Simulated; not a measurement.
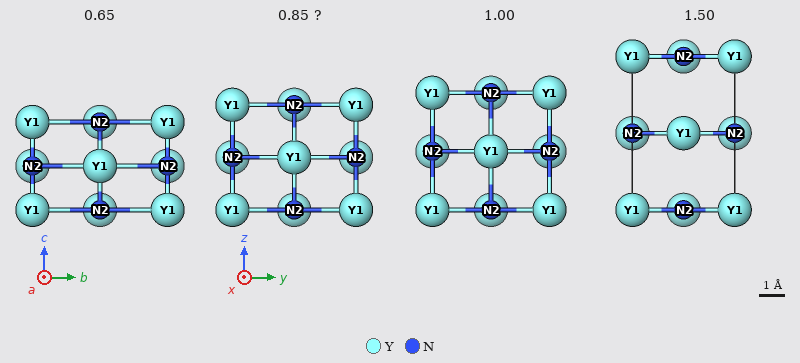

Energy scan for solid YN (Fm-3m), in which the ratio of the cell's length along z to its lengths across, counted as 1 for the reference, is changed at fixed volume (a tetragonal or Bain path), with the atoms kept at their fractional coordinates. x, y and z are the Cartesian axes of the input. A ball-and-stick model of the conventional cell (4 times the calculation's cell), seen along the a axis. Lengths and directions refer to the drawn axes.

Level of theory: DFT PBEsol, scalar-relativistic, plane waves, PAW. (plane-wave cutoff 420 eV; k-point mesh 14 × 14 × 14; occupations gaussian; smearing width 0.03 eV; no spin polarisation). Energies (free energies at the smearing named) are counted from the cell as listed in its source, which wasn't relaxed.

```csv
axial ratio over its reference value,energy change (meV/atom)
0.650,2283
0.707,1429
0.780,656
0.850,?
0.920,58
0.960,13
1.000,0
1.050,17
1.100,62
1.200,217
1.300,445
1.414,783
1.500,1085
```

Estimate the missing energy from the other rows, and compare with the calculation.

A straight line between the two neighbours gives 357 meV/atom. A cubic through the four nearest rows (0.707, 0.780, 0.920, 0.960) gives, with Lagrange weights, (−0.1370)(1429) + (0.5986)(656) + (0.9231)(58) + (−0.3847)(13) = 245 meV/atom. The calculation gives 247 meV/atom, so the cubic is 2 meV/atom too low and the straight line 110 meV/atom too high, as the curve bends upwards here.

The whole profile:

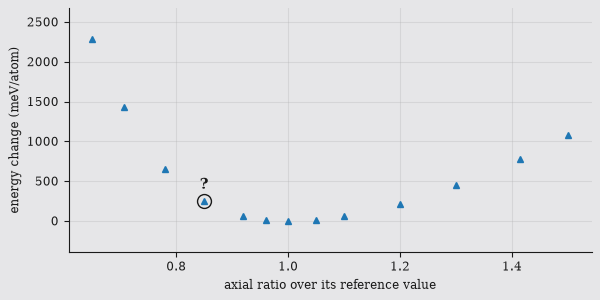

Time and hardware: 13 of the runs behind this (PBEsol single point; inputs of 2 atoms) took 2.1 to 6.6 s of wall time each (median 4.6 s), on one thread of Arm Neoverse V1. Launch command: `dft run input.yaml --threads 1 --pin off --max-ram 2560MiB --backend cpu --events-out ev --progress --plain --runs-dir out`. The hosts were shared, and the program was a development build.
